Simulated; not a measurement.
# AlGaN$_{2}$: what the fields show

```yaml
crystal:
  lattice:
    - [3.14265, -3.14265, 0.00000]
    - [3.14265, 3.14265, 0.00000]
    - [0.00000, 0.00000, 4.42291]
  atoms:
    - { symbol: Al, position: [0.00000, 0.46207, 0.50000] }
    - { symbol: Al, position: [0.50000, 0.96207, 0.50000] }
    - { symbol: Ga, position: [0.00000, 0.02049, 0.00000] }
    - { symbol: Ga, position: [0.50000, 0.52049, 0.00000] }
    - { symbol: N, position: [0.26826, 0.23554, 0.73965] }
    - { symbol: N, position: [0.76826, 0.73554, 0.73965] }
    - { symbol: N, position: [0.73174, 0.23554, 0.26035] }
    - { symbol: N, position: [0.23174, 0.73554, 0.26035] }
```

Space group C2; a cell that goes back to a database of computed crystals (as listed there, or changed since), not necessarily the ambient phase; not relaxed (largest force 1.4 eV/Å).

Method: DFT PBEsol, scalar-relativistic, plane waves, PAW.

Core electrons are frozen (PAW), and the valence fields are smoothed inside the atomic spheres.

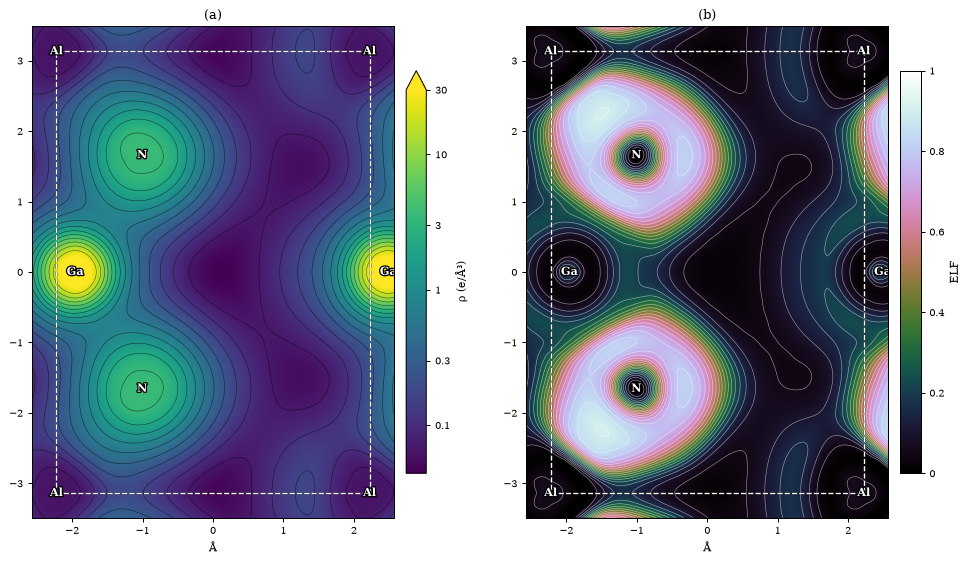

Figure 1. (a) valence charge density (pseudo); (b) ELF on the (101) plane of the conventional cell.

Question: Interpret the plot.

Answer:
- Atoms in the plane: Al, Ga and N.
- Al–N (1.91 Å): ρ is about 0.66 e/Å³ halfway; the ELF peaks at about 0.90 between the atoms, as expected for a shared but strongly polarised pair.
- Ga–N (1.91 Å): ρ at the midpoint is about 0.8 e/Å³; the ELF peaks at about 0.85 in the valence shell of N, 0.6 Å from its nucleus, and is about 0.50 at the midpoint.
- Between the atoms the lowest density in this plane is 0.04 e/Å³.

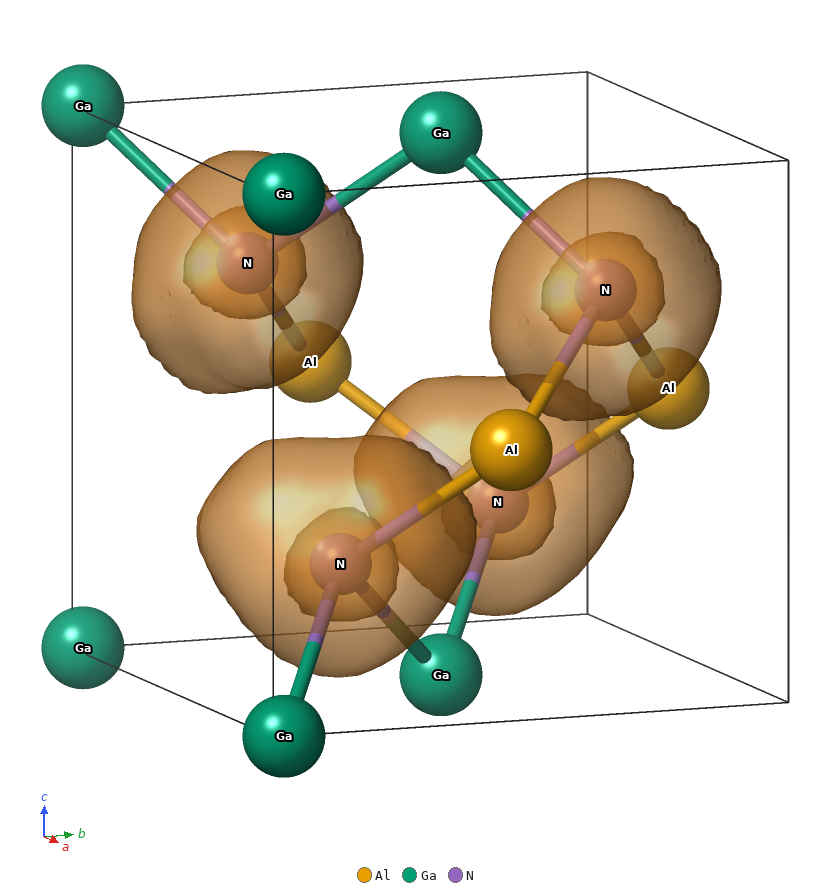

Figure 2. Isosurface of the electron localisation function at 0.7 (orange), seen slightly off an axis. Only the valence region is drawn (cores and ρ < 0.01 e/Å³ removed). Sticks mark near contacts.

Question: Describe the localisation domains.

Answer: The ELF exceeds this value in four regions on N in which the atom's valence shell and bonds are merged, counted in one cell of 8 atoms. Any copies at cell faces, edges or corners count once. Along the contacts the grid gives the following. Al–N (1.89 Å): the ELF peaks at about 0.90 between the atoms; a polar covalent bond.

Question: Does the calculation make it a metal, or give it a gap?

Answer: It is gapped, with a Kohn–Sham gap of 2.7 eV at the computed k-points (the band edges may lie off the mesh, which would make the gap smaller).

Timing: the PBEsol single point behind this (4 atoms in its input) needed 12 s (wall time) on one thread of Arm Neoverse V2, with a peak memory of 0.39 GiB. Launch command: `dft run input.yaml --threads 1 --pin off --max-ram 2048MiB --backend cpu --events-out ev --progress --plain --runs-dir out`. The host was shared with other jobs. The program was a development build.
